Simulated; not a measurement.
A series of calculations on HfO$_{2}$

## 1. Relaxation

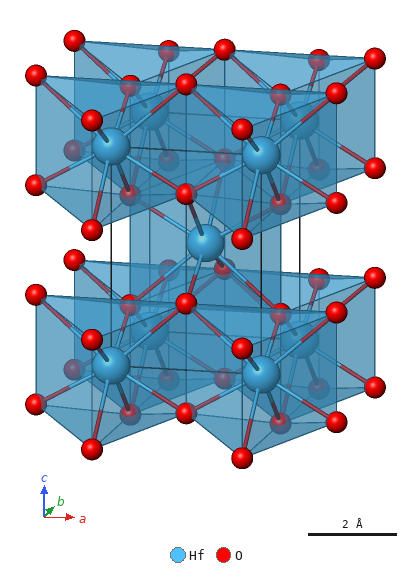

Starting structure of a crystal of HfO2 (set up in P4_2/nmc). Style: polyhedral. Shown: the cell of the calculation, slightly off an axis.

Method: DFT r2SCAN, scalar-relativistic, plane waves, PAW.

The input:
```yaml
crystal:
  lattice:
    - [3.55801933, 0.0, 0.0]
    - [0.0, 3.55801933, 0.0]
    - [0.0, 0.0, 5.17186121]
  atoms:
    - { symbol: Hf, position: [0.5, 0.5, 0.5] }
    - { symbol: Hf, position: [0.0, 0.0, 0.0] }
    - { symbol: O, position: [0.0, 0.5, 0.69720788] }
    - { symbol: O, position: [0.5, 0.0, 0.80279212] }
    - { symbol: O, position: [0.5, 0.0, 0.30279212] }
    - { symbol: O, position: [0.0, 0.5, 0.19720788] }
basis:
  ecutwfc: 500
kpoints:
  mp_grid: { grid: [6, 6, 6] }
hamiltonian:
  xc: r2scan
scf:
  occupations: { method: gaussian, width: 0.02 }
output:
  forces: true
  stress: true
  eigenvalues: true
  write_density: true
  write_potential: true
  elf: true
  volumetric_format: npy
relax:
  adjacent_minimum: "off"
  f_tol: 0.005
  max_steps: 80
  cell: { stress_tol: 0.05 }
```

Launched with:
```bash
dft run input.yaml --threads 1 --pin off --max-ram 2560MiB --backend cpu --events-out ev --progress --plain --runs-dir out
```

What does the optimiser find from here?

The largest moves relative to the cell, 0.005 Å, are those of O3, O4, O5 and O6. O4 goes along +c. Hf stays in place. The volume changes by +1.7 %, with a = b 3.558 → 3.577 Å (+0.5 %), c 5.172 → 5.203 Å (+0.6 %). Among the contacts that change: Hf1–O4 2.370 → 2.387 Å, Hf1–O3 2.051 → 2.059 Å. The space group stays P4_2/nmc (No. 137). The energy falls by 13.0 meV per cell of the calculation in 5 accepted moves (6 points after the start). Largest force component: 0.063 eV/Å at the start, under 0.0001 eV/Å at the end. The pressure goes from 4.12 to −0.01 GPa. The SCF was repeated once at an unchanged geometry on a basis and grid sized afresh for the cell, which shifted the energy by 0.6 meV per cell of the calculation at most. Cost: 3.5 min on 1 thread of Intel(R) Xeon(R) Processor @ 2.50GHz (Skylake/Cascade Lake), with other jobs on the host, peak memory 0.58 GiB.

History of the run:

```
step  E − E(0), meV/atom  largest force component, eV/Å  pressure, GPa  volume, Å³/atom                      note
   0                0.00                         0.0634           4.12           10.912                          
   1               -1.96                         0.0187          -0.81           11.125                          
   2               -2.07                         0.0113          -0.05           11.092                          
   3               -2.07                         0.0021          -0.02           11.096                          
   4               -2.07                         0.0019           0.06           11.090                          
   5               -2.07                         0.0001           0.00           11.094                          
   6               -2.17                         0.0000          -0.01           11.094  same geometry, new basis
```

## 2. Scan

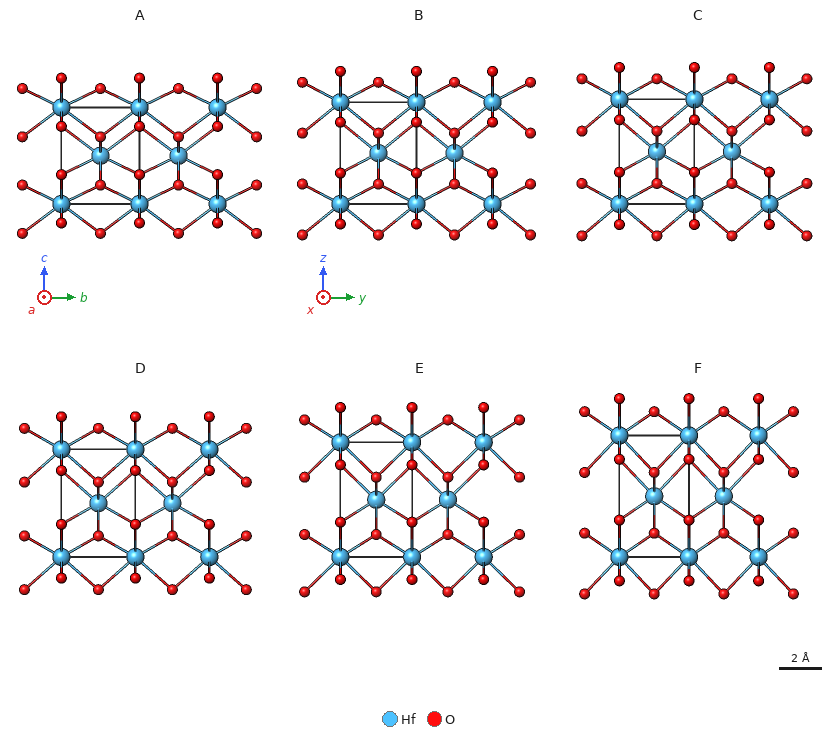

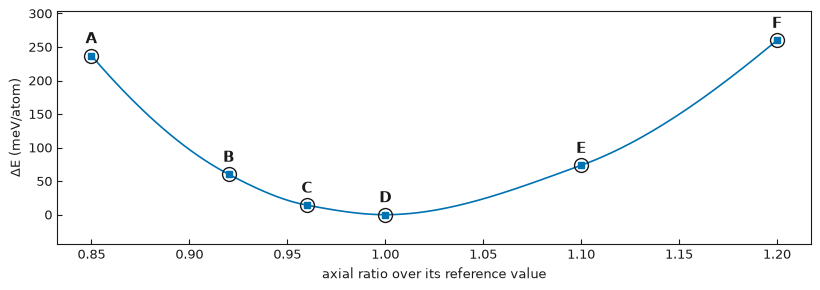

Energy scan for crystalline HfO2 (P4_2/nmc), in which the ratio of the cell's length along z to its lengths across, counted as 1 for the reference, is changed at fixed volume (a c/a path), with the atoms kept at their fractional coordinates. x, y and z are the Cartesian axes of the input. The lettered frames are marked on the plot. The picture is a ball-and-stick view of the cell of the calculation, repeated 1 × 2 × 1 with one cell outlined, seen along the a axis.

Theory: DFT r2SCAN, scalar-relativistic, plane waves, PAW. Settings: plane-wave cutoff 500 eV; k-point mesh 8 × 8 × 6; occupations gaussian; smearing width 0.05 eV; no spin polarisation. Energies (free energies at the smearing named) are counted from the relaxed crystal.

### Read off the main features of the energy profile.

The lowest computed point lies at the relative ratio 1.00 (0.0 meV/atom). At the ends of the scan the energy is 237.1 meV/atom (0.85) and 260.0 meV/atom (1.20). The distortion keeps the space group P4_2/nmc. At the relative ratio 1.20 the cell of the drawing goes a 3.577 → 3.366 Å, b 3.577 → 3.366 Å, c 5.203 → 5.875 Å.

The computed points:

```
axial ratio over its reference value  ΔE (meV/atom)
                                0.85          237.1
                                0.92           60.3
                                0.96           14.2
                                1.00            0.0
                                1.10           73.6
                                1.20          260.0
```

## 3. Scan

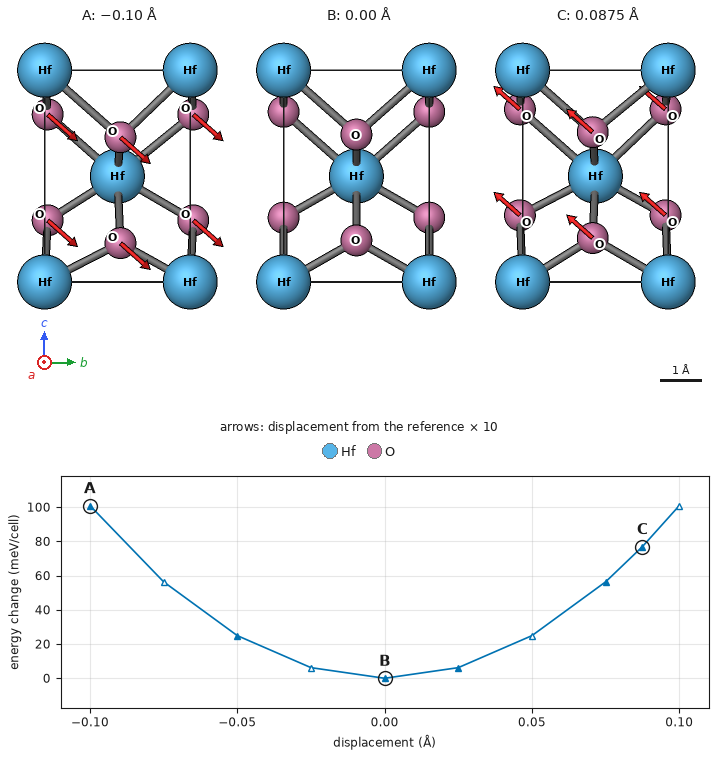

A scan of crystalline HfO2 (P4_2/nmc): the whole O sublattice is shifted rigidly, towards the nearest copy of atom 2 (Hf) at 2.387 Å, all else fixed. The lettered frames are marked on the plot. Hollow markers are points alike by symmetry, not computed again. A ball-and-stick model of the cell of the calculation, seen along the a axis. Red arrows: displacements from the reference.

Method: DFT r2SCAN, scalar-relativistic, plane waves, PAW. (plane-wave cutoff 500 eV; k-point mesh 6 × 6 × 6; occupations gaussian; smearing width 0.05 eV; no spin polarisation). Energies (free energies at the smearing named) are counted from the relaxed crystal.

### Read off the main features of the energy profile.

The lowest computed point lies at the displacement 0.00 Å (0.0 meV/cell). The curvature at zero is about 20 eV/Å² per cell. The well is symmetric. At the highest point the shortest interatomic distance is 1.96 Å, against 2.06 Å in the reference. The distortion takes the space group from P4_2/nmc to Pm.

The computed points:

| displacement (Å) | energy change (meV/cell) |
| --- | --- |
| −0.1000 | 100.9 |
| −0.0750 | 56.4 |
| −0.0500 | 24.9 |
| −0.0250 | 6.2 |
| 0.0000 | 0.0 |
| 0.0250 | 6.2 |
| 0.0500 | 24.9 |
| 0.0750 | 56.4 |
| 0.0875 | 77.0 |
| 0.1000 | 100.9 |

Points that are alike by symmetry were computed once.
